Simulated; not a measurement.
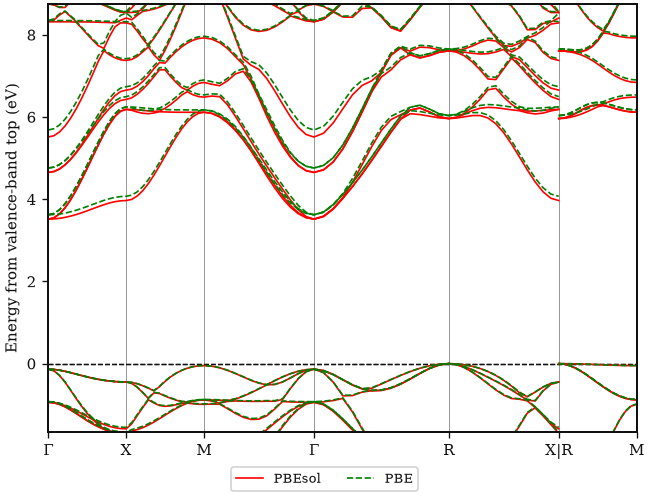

Band structures of BaHfO₃, space group Pm-3m, 5 atoms in the cell, by two methods on the same cell. Each is counted from its own valence-band top.

Question: How do the methods compare?

Answer: PBEsol gives a gap of 3.52 eV along the path and PBE gives a gap of 3.62 eV along the path. Over the top 3 filled bands the two differ by 0.01 eV on average.

Settings. PBEsol: DFT PBEsol, scalar-relativistic, plane waves, PAW, no spin polarisation, 6×6×6 k mesh, 420 eV cutoff, Gaussian smearing of 0.02 eV. PBE: DFT PBE, scalar-relativistic, plane waves, PAW, no spin polarisation, 6×6×6 k mesh, 420 eV cutoff.

Spin-orbit coupling is left out, which matters for Hf.

Time and hardware: two timed runs behind this (inputs of 5 atoms) took 42 s of wall time each, on one thread of Arm Neoverse V1. The hosts were shared, so the times are rough. The program was a development build.
